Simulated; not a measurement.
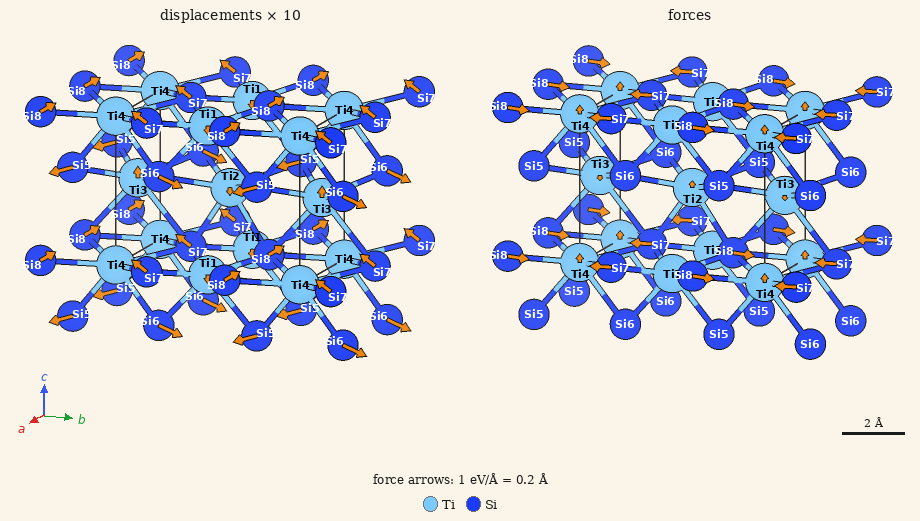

Left: a crystal of TiSi (set up in Pmm2) in its unrelaxed database cell, with orange arrows for the displacements applied to it (without the part that the change of the cell carries along). Right: the displaced structure with the computed forces. Besides, the cell is strained by +0.5 % along b, −0.1 % along c, −8.8 % along a (volume −8.5 %). A ball-and-stick model of the cell of the calculation, seen slightly off an axis.

All numbers below come from an electronic-structure code, DFT PBE, scalar-relativistic, plane waves, PAW. (plane-wave cutoff 420 eV; k-point mesh 10 × 6 × 8; occupations gaussian; smearing width 0.1 eV; no spin polarisation)

### Where do the forces point?

Atoms are displaced by up to 0.09 Å (root mean square over those that move 0.06 Å) relative to the cell: Si6 0.09 Å along [0 2 −1], Ti3 0.04 Å along +c. No relaxation follows. The energy rises by 166 meV per atom. Pressure: 17.6 GPa before, 36.3 GPa after. The principal stresses (compression positive) are 54.8 GPa along b, 44.7 GPa along a, 9.5 GPa along c. The largest forces, 3.9 eV/Å, act on Si7 and Si8; on Si7 it points along −b. The forces point along the displacements, not back (cosine 0.45). Some distances before and after: Si–Ti 2.577 → 2.413 Å, Si–Ti 2.630 → 2.493 Å, Si–Ti 2.405 → 2.492 Å, Si–Ti 2.443 → 2.371 Å. The space group stays Pmm2 (No. 25).

Cost: of two timed runs behind this (PBE single point; inputs of 8 atoms), the shorter took 9.7 s of wall time and the longer 55 s, on 1 to 2 threads of AMD EPYC 9R45 (Zen 5), where recorded. Launch command of the longer: `dft run input.yaml --threads 1 --pin off --max-ram 2560MiB --backend cpu --events-out ev --progress --plain --runs-dir out`. Some hosts were shared with other jobs. The program was a development build.
